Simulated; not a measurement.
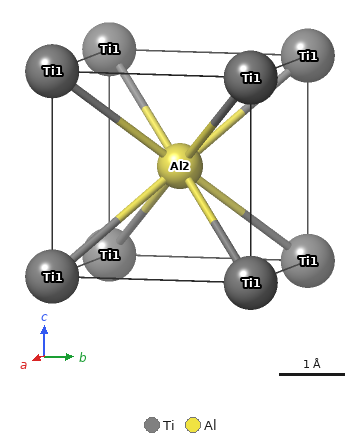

The input geometry of run A (ball-and-stick view of the cell of the calculation, seen slightly off an axis; atoms are numbered from 1 in the order of the input). An atom can appear more than once, as a periodic image. Near neighbours in the periodic cell (some may lie outside the picture): Ti has 8 Al at 2.75 Å; Al has 8 Ti at 2.75 Å.

## TiAl: one change and its effect

System: TiAl (Pm-3m, 2 atoms in the cell).
Method of run A: Kohn-Sham DFT of a periodic cell, revPBE with D3(BJ), built-in PAW, no spin polarisation.

The structure derives from a Materials Project entry. Text and figures count atoms from 1; the logs count them from 0 in places.

Input file, run A:
```yaml
crystal:
  lattice:
    - [3.179064, 0.0, 0.0]
    - [0.0, 3.179064, 0.0]
    - [0.0, 0.0, 3.179064]
  atoms:
    - { symbol: Ti, position: [0.0, 0.0, 0.0] }
    - { symbol: Al, position: [0.5, 0.5, 0.5] }
hamiltonian:
  xc: revpbe
  pseudopotentials: { kind: paw }
  dispersion: d3bj
kpoints:
  mp_grid: { grid: [8, 8, 8] }
scf:
  occupations: { method: fermi_dirac, width: 0.05 }
output:
  forces: true
  stress: true
  eigenvalues: true
relax:
  f_tol: 0.01
  max_steps: 40
  cell: { stress_tol: 0.05 }
```

Command:
```bash
dft run input.yaml --threads 2 --pin off --max-ram 5632MiB --backend cpu --events-out ev --progress --plain --runs-dir out
```

Hardware: 2 threads of Arm Neoverse V2, 24 GiB of memory available, shared host.

Output, shortened to warnings, some set-up lines, iterations and results (run A):
```
Basis set: ecut = 420 eV, 619 PW (Γ), exchange–correlation on 48×48×48 points (8 copies of the dense FFT grid, shifted against one another)
Symmetry: 48 space group operations
k-points: 35 of 512
Initial density: superposition of atomic densities (neutral atoms: chi_scale 0, normalization atom), corrected by the library's trained network
[...]
SCF iter   1: F=—  HF=-3044.759182 eV  |F-HF|=—  |Δ(HF+E_count)|=         —  Δρ=7.75e-3  dr2=2.52e-2  ethr=1.77e-3  ⟨swp⟩=5.0  Hψ=2145  notcnv=0
SCF iter   2: F=—  HF=-3044.756162 eV  |F-HF|=—  |Δ(HF+E_count)|=   3.02e-3  Δρ=4.95e-3  dr2=1.19e-2  ethr=1.68e-4  ⟨swp⟩=1.7  Hψ=729  notcnv=0
SCF iter   3: F=—  HF=-3044.753341 eV  |F-HF|=—  |Δ(HF+E_count)|=   2.82e-3  Δρ=4.30e-4  dr2=2.50e-5  ethr=7.94e-5  ⟨swp⟩=2.1  Hψ=659  notcnv=0
SCF iter   4: F=—  HF=-3044.753339 eV  |F-HF|=—  |Δ(HF+E_count)|=   1.27e-6  Δρ=1.29e-4  dr2=4.48e-6  ethr=1.67e-7  ⟨swp⟩=2.4  Hψ=636  notcnv=0
SCF iter   5: F=-3044.753338 eV  HF=-3044.753338 eV  |F-HF|=3.35e-10  |Δ(HF+E_count)|=   1.09e-6  Δρ=7.68e-6  dr2=1.29e-8  ethr=2.98e-8  ⟨swp⟩=2.9  Hψ=699  notcnv=0
[... 30 lines ...]
SCF iter   4: F=—  HF=-3044.794501 eV  |F-HF|=—  |Δ(HF+E_count)|=   2.67e-9  Δρ=1.15e-6  dr2=1.99e-10  ethr=1.60e-11  ⟨swp⟩=3.0  Hψ=703  notcnv=0
SCF iter   5: F=-3044.794501 eV  HF=-3044.794501 eV  |F-HF|=4.55e-13  |Δ(HF+E_count)|=  1.64e-10  Δρ=4.55e-8  dr2=7.63e-13  ethr=1.33e-12  ⟨swp⟩=2.8  Hψ=683  notcnv=0
SCF iter   6: F=-3044.794501 eV  HF=-3044.794501 eV  |F-HF|=1.36e-12  |Δ(HF+E_count)|=  9.09e-13  Δρ=1.09e-8  dr2=2.08e-14  ethr=1.00e-12  ⟨swp⟩=3.0  Hψ=1328  notcnv=0
SCF 5 converged in 6 iterations: F = -3044.794501 eV  dr2 = 2.08e-14
relax step   5: F+E_penalty+E_count = -3044.79450105 eV  Δ(F+E_penalty+E_count) = +4.738e-4 eV  max|allowed force component| = 1.685e-31 eV/Å  Δτ_max = 0.0000 Å  P = -0.007 …
basis re-selected at this cell: Δ(F+E_penalty+E_count) = +4.738e-4 eV, ΔP = -0.002 GPa vs the last step (what re-selecting the basis moved, of the pressure what is left beyond the Pulay correction that the steps carried, after the strain that the cell walked since its last selection, with what the …
SCF converged after 6 iterations
Free energy (F): -3044.794501 eV
Harris-Foulkes:  -3044.794501 eV  (|F-HF|=1.36e-12)
Internal energy: -3044.773810 eV  (E = F + TS)
E sigma→0 (E₀):  -3044.784155 eV
Entropy (-TS):   -0.020691 eV (-10.346 meV/atom)
Fermi energy:    12.358036 eV
--- Per-component energies (eV) ---
  E_band       = -149.155057
  E_kinetic    = 299.251467
  E_local      = -989.773673  (includes V_loc(G=0)·N_el)
  E_nonlocal   = 18.549568
  E_hartree    = 425.506431
  E_xc         = -138.986441
  E_vxc        = -152.900867  (∫ρ·V_xc dr)
  E_paw        = -1520.928406  (= ΣΔE_a)
  E_vpaw       = -175.294549  (= ΣTr[D̂ρ^β])
  E_aug_tail   = 0.000129  (compensation charges beyond the density's cutoff)
  E_ewald      = -1136.397288
  E_disp       = -1.943442  (pairwise vdW)
  E_core_change = -0.052156  (= ΣΔE_core)
  E_smearing   = -0.020691  (= −TS)
  E_closure    = 0.000000  (closes the sum)
  Σ components = -3044.794501   (vs F -3044.794501, Δ=0.00e0)
--- Forces (eV/Å), atoms counted from 1 ---
  atom   1  Ti    -0.00000000     0.00000000     0.00000000
  atom   2  Al     0.00000000    -0.00000000    -0.00000000
  max |Σ_I F_I| component: 2.05e-31 eV/Å
--- Stress (GPa, compression-positive) ---
       -0.006746      -0.000000      -0.000000
       -0.000000      -0.006746       0.000000
       -0.000000       0.000000      -0.006746
  P = ⅓ Tr σ = -0.0067 GPa (-0.067 kbar)
--- Relaxed structure (4 steps of the walk, 4 accepted, 1 SCFs on fresh bases) ---
  F+E_penalty+E_count = -3044.79450105 eV   max|allowed force component| = 1.685e-31 eV/Å   (the final SCF, on the basis selected at the relaxed cell)
  cell:  # Å, volume = 30.2595 Å³
    - [3.116166645230563, 4.895071941984224e-34, 8.9876730738071e-34]
    - [4.895071941984224e-34, 3.116166645230563, 6.419766481290786e-35]
    - [8.345696425678021e-34, 6.419766481290786e-35, 3.116166645230563]
  atoms:
    - { symbol: Ti, position: [5.0484721928298024e-36, -2.5242360964150178e-36, -2.690366432476675e-50] }
    - { symbol: Al, position: [0.5, 0.5, 0.5] }
```

Run B used a changed input.

The two runs side by side:

| quantity | run A | run B |
| --- | --- | --- |
| outcome | converged | converged |
| free energy per atom (eV) | −1522.3973 | −1521.4680 |
| energy per atom, smearing taken to zero (eV) | −1522.3921 | −1521.4622 |
| gap on the mesh (eV) | 0.00 | 0.00 |
| pressure (GPa) | −0.01 | −0.04 |
| volume per atom (Å³) | 15.13 | 16.49 |
| largest force (eV/Å) | 0.000 | 0.000 |
| SCF iterations | 30 | 24 |
| irreducible k-points | 35 | 35 |
| wall time (shared host) | 2.5 s | 2 s |

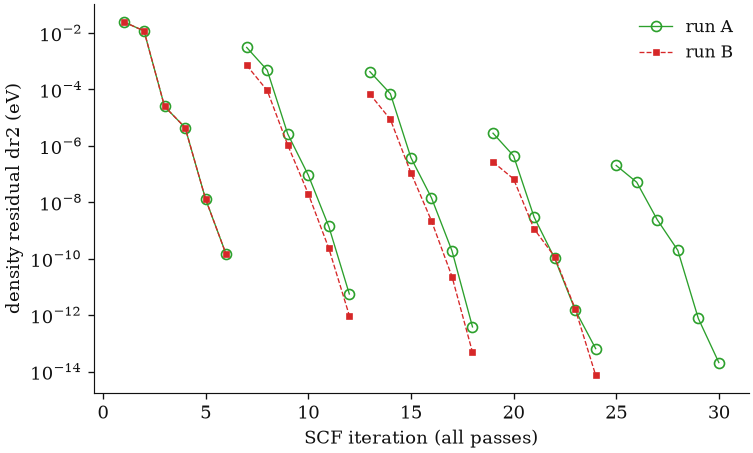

Convergence of the two runs: density residual dr2 against the SCF iteration. A break in a curve parts two SCF passes. Run A takes 30 iterations in all, and run B takes 24.

Which change of the input explains these differences?

The change (lines with − go, lines with + come):
```diff
-  dispersion: d3bj
```

The total energies belong to different models, so their difference says nothing on which is more stable or more accurate. The volume per atom goes from 15.13 to 16.49 Å³. The SCF takes 24 iterations over all geometry steps against 30.

Output, shortened to warnings, some set-up lines, iterations and results (run B):
```
Basis set: ecut = 420 eV, 619 PW (Γ), exchange–correlation on 48×48×48 points (8 copies of the dense FFT grid, shifted against one another)
Symmetry: 48 space group operations
k-points: 35 of 512
Initial density: superposition of atomic densities (neutral atoms: chi_scale 0, normalization atom), corrected by the library's trained network
[...]
SCF iter   1: F=—  HF=-3042.934688 eV  |F-HF|=—  |Δ(HF+E_count)|=         —  Δρ=7.75e-3  dr2=2.52e-2  ethr=1.77e-3  ⟨swp⟩=5.0  Hψ=2145  notcnv=0
SCF iter   2: F=—  HF=-3042.931668 eV  |F-HF|=—  |Δ(HF+E_count)|=   3.02e-3  Δρ=4.95e-3  dr2=1.19e-2  ethr=1.68e-4  ⟨swp⟩=1.7  Hψ=729  notcnv=0
SCF iter   3: F=—  HF=-3042.928847 eV  |F-HF|=—  |Δ(HF+E_count)|=   2.82e-3  Δρ=4.30e-4  dr2=2.50e-5  ethr=7.94e-5  ⟨swp⟩=2.1  Hψ=659  notcnv=0
SCF iter   4: F=—  HF=-3042.928846 eV  |F-HF|=—  |Δ(HF+E_count)|=   1.27e-6  Δρ=1.29e-4  dr2=4.48e-6  ethr=1.67e-7  ⟨swp⟩=2.4  Hψ=636  notcnv=0
SCF iter   5: F=-3042.928845 eV  HF=-3042.928845 eV  |F-HF|=3.35e-10  |Δ(HF+E_count)|=   1.09e-6  Δρ=7.68e-6  dr2=1.29e-8  ethr=2.98e-8  ⟨swp⟩=2.9  Hψ=699  notcnv=0
[... 22 lines ...]
SCF iter   4: F=—  HF=-3042.936099 eV  |F-HF|=—  |Δ(HF+E_count)|=   2.88e-9  Δρ=5.82e-7  dr2=1.18e-10  ethr=7.63e-12  ⟨swp⟩=1.7  Hψ=489  notcnv=0
SCF iter   5: F=-3042.936099 eV  HF=-3042.936099 eV  |F-HF|=0.00e0  |Δ(HF+E_count)|=  2.82e-11  Δρ=5.07e-8  dr2=1.69e-12  ethr=1.00e-12  ⟨swp⟩=2.0  Hψ=522  notcnv=0
SCF iter   6: F=-3042.936099 eV  HF=-3042.936099 eV  |F-HF|=9.09e-13  |Δ(HF+E_count)|=    0.00e0  Δρ=6.38e-9  dr2=7.39e-15  ethr=1.00e-12  ⟨swp⟩=3.0  Hψ=1340  notcnv=0
SCF 4 converged in 6 iterations: F = -3042.936099 eV  dr2 = 7.39e-15
relax step   4: F+E_penalty+E_count = -3042.93609853 eV  Δ(F+E_penalty+E_count) = -2.117e-4 eV  max|allowed force component| = 6.245e-31 eV/Å  Δτ_max = 0.0000 Å  P = -0.042 …
basis re-selected at this cell: Δ(F+E_penalty+E_count) = -2.117e-4 eV, ΔP = +0.006 GPa vs the last step (what re-selecting the basis moved, of the pressure what is left beyond the Pulay correction that the steps carried, after the strain that the cell walked since its last selection, with what the …
SCF converged after 6 iterations
Free energy (F): -3042.936099 eV
Harris-Foulkes:  -3042.936099 eV  (|F-HF|=9.09e-13)
Internal energy: -3042.912898 eV  (E = F + TS)
E sigma→0 (E₀):  -3042.924498 eV
Entropy (-TS):   -0.023201 eV (-11.600 meV/atom)
Fermi energy:    11.198973 eV
--- Per-component energies (eV) ---
  E_band       = -166.914480
  E_kinetic    = 295.619999
  E_local      = -1033.447858  (includes V_loc(G=0)·N_el)
  E_nonlocal   = 18.158973
  E_hartree    = 439.246620
  E_xc         = -137.642151
  E_vxc        = -151.088866  (∫ρ·V_xc dr)
  E_paw        = -1520.444156  (= ΣΔE_a)
  E_vpaw       = -174.650094  (= ΣTr[D̂ρ^β])
  E_aug_tail   = 0.000128  (compensation charges beyond the density's cutoff)
  E_ewald      = -1104.352297
  E_core_change = -0.052156  (= ΣΔE_core)
  E_smearing   = -0.023201  (= −TS)
  E_closure    = -0.000000  (closes the sum)
  Σ components = -3042.936099   (vs F -3042.936099, Δ=0.00e0)
--- Forces (eV/Å), atoms counted from 1 ---
  atom   1  Ti    -0.00000000     0.00000000     0.00000000
  atom   2  Al     0.00000000     0.00000000    -0.00000000
  max |Σ_I F_I| component: 9.86e-31 eV/Å
--- Stress (GPa, compression-positive) ---
       -0.042401       0.000000       0.000000
        0.000000      -0.042401       0.000000
        0.000000       0.000000      -0.042401
  P = ⅓ Tr σ = -0.0424 GPa (-0.424 kbar)
--- Relaxed structure (3 steps of the walk, 3 accepted, 1 SCFs on fresh bases) ---
  F+E_penalty+E_count = -3042.93609853 eV   max|allowed force component| = 6.245e-31 eV/Å   (the final SCF, on the basis selected at the relaxed cell)
  cell:  # Å, volume = 32.9708 Å³
    - [3.2065884547548325, -4.814824860968089e-34, 0.0]
    - [-4.814824860968089e-34, 3.2065884547548325, 4.81482486096809e-35]
    - [0.0, 4.81482486096809e-35, 3.2065884547548325]
  atoms:
    - { symbol: Ti, position: [-7.572708289245017e-35, 3.7863541446225223e-36, -2.5242360964149907e-36] }
    - { symbol: Al, position: [0.5000000000000001, 0.5000000000000001, 0.5000000000000001] }
```

For both runs: Points of doubt noted for this run: forces on files of another functional.
